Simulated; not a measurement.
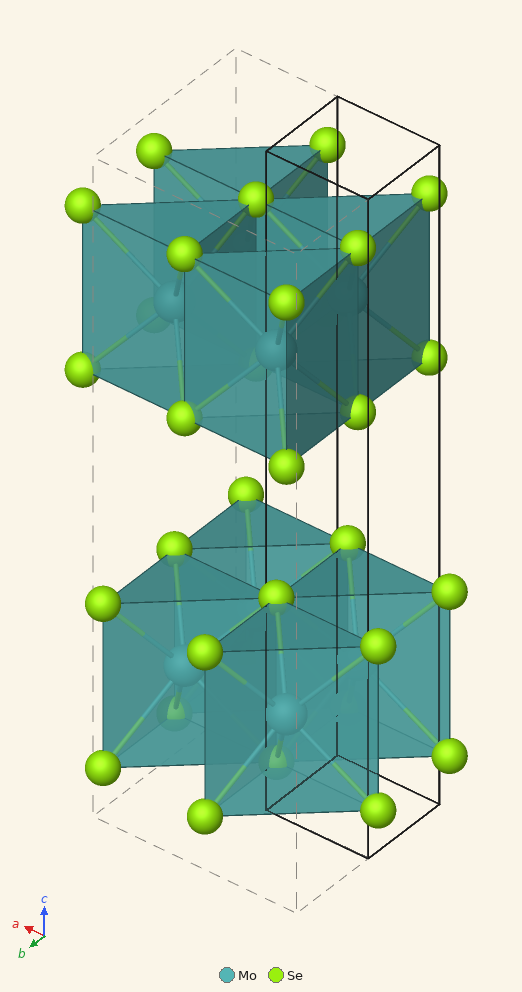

Shown here is a polyhedral view of the crystal, taken from a general direction. Shown are 2×2×1 repeats of the conventional unit cell, one of them outlined in solid lines. Some atoms of the next cells are drawn as well.

MoSe₂, space group P6_3/mmc (No. 194), a = 3.30 Å, b = 3.30 Å, c = 13.31 Å, α = 90.00°, β = 90.00°, γ = 120.00°.

Computational set-up: unnamed code, DFT r2SCAN, scalar-relativistic, plane waves, PAW, cutoff 500 eV, an 8×8×2 k-point grid, Gaussian smearing of 0.05 eV, collinear spins.

### Is it conducting or gapped at this level?

A semiconductor at this level, with a gap of 1.18 eV on the k-mesh (the true edges may lie between mesh points, so the gap can be somewhat smaller).

Starting structure: a structure as deposited in the Crystallography Open Database. It was relaxed at fixed volume with DFT r2SCAN, scalar-relativistic, plane waves, PAW.

Timing: the r2SCAN fixed-volume relaxation behind this (6 atoms in its input) needed 54 s of wall time on 4 threads of Arm Neoverse V2, with a peak memory of 0.93 GiB. The host was shared, and the program was a development build.
